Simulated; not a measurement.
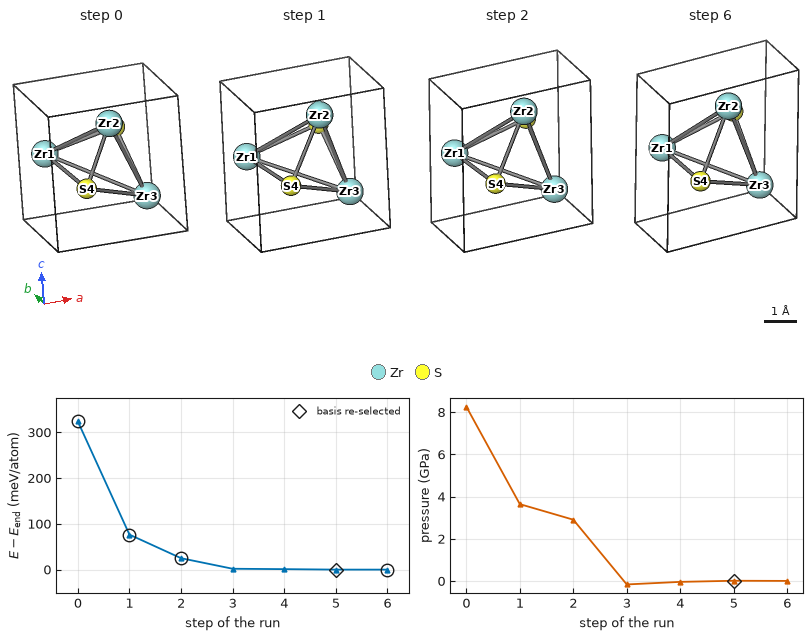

Frames of a relaxation of crystalline Zr₃S₂ (set up in P1), marked on the history of the run. The picture is a ball-and-stick view of the cell of the calculation, seen slightly off an axis.

Case: cell sheared at random, sigma 0.06, atoms nudged by 0.01 Å; relaxed back.

These are results of DFT PBEsol, scalar-relativistic, plane waves, PAW, not measurements.

The input:
```yaml
crystal:
  lattice:
    - [2.7834112168, 2.0643508177, 3.301938262]
    - [-3.0755950078, 1.7493337762, 3.6973082759]
    - [-0.4189046561, -3.0301594477, 3.1223433625]
  atoms:
    - { symbol: Zr, position: [0.1607362864, 0.8368042244, 0.5010444385] }
    - { symbol: Zr, position: [0.5019432759, 0.1646869859, 0.8340027433] }
    - { symbol: Zr, position: [0.8354591337, 0.5066390698, 0.1640161785] }
    - { symbol: S, position: [0.3354848227, 0.3333959907, 0.3364529436] }
    - { symbol: S, position: [0.6663764813, 0.6584737292, 0.6644836961] }
basis:
  ecutwfc: 420
kpoints:
  mp_grid: { grid: [12, 12, 12] }
hamiltonian:
  xc: pbesol
scf:
  occupations: { method: gaussian, width: 0.15 }
output:
  forces: true
  stress: true
  eigenvalues: true
relax:
  adjacent_minimum: "off"
  f_tol: 0.01
  max_steps: 80
  cell: { stress_tol: 0.1 }
```

Command:
```bash
dft run input.yaml --threads 2 --pin off --max-ram 5120MiB --backend cpu --events-out ev --progress --plain --runs-dir out
```

Describe the path.

Answer. The run was cut off at its time limit before the program reported convergence, but its last step already meets the force threshold: the largest component is 0.0036 eV/Å against 0.01 eV/Å. The pressure is within 0.01 GPa of its target. Zr3 moves most relative to the cell: 0.034 Å along [1 −3 −1]. By element the largest moves are Zr 0.034 Å, S 0.030 Å. The drawn cell changes as follows: a 4.787 → 4.768 Å (−0.4 %), b 5.118 → 4.769 Å (−6.8 %), c 4.371 → 4.769 Å (+9.1 %), α 70.3° → 73.8°, β 82.1° → 73.8°, γ 72.8° → 73.8°; the volume changes by +1.4 %. Among the contacts that change: Zr2–S4 2.217 → 2.578 Å, Zr3–S5 2.236 → 2.569 Å, Zr2–Zr3 3.527 → 3.282 Å, Zr2–S5 2.793 → 2.569 Å. Bond angles that change, for instance: Zr2–S4–Zr3 89.9° → 79.4°, Zr1–S5–Zr3 91.5° → 81.2°, Zr1–S5–Zr3 128.7° → 136.8°. The space group (tolerance 0.01 Å) goes from P1 (No. 1) to R32 (No. 155). The energy falls by 324 meV per atom in 5 accepted moves (6 points after the start). The largest force component goes from 2.9 to 0.0036 eV/Å. Pressure: 8.27 GPa at the start and 0.01 GPa at the end. At 1 point the geometry stayed and the basis and grid were re-selected for the new cell (energy shift of 1.0 meV per atom at most each time). Energy changes below include the shifts from bases selected anew. From step 0 to 1: Zr2 moves most (0.19 Å), volume −0.9 %, energy −247 meV per atom. From step 1 to 2: Zr2 moves most (0.10 Å), volume +0.3 %, energy −51.5 meV per atom. From step 2 to 6: Zr2 moves most (0.10 Å), volume +2.1 %, energy −25.0 meV per atom.

The PBEsol cell relaxation behind this (5 atoms in its input) was stopped at its time limit after 17 min of wall time on 2 threads of Arm Neoverse V1, with a peak memory of 2 GiB. The host was shared, so the time is rough. The program was a development build.
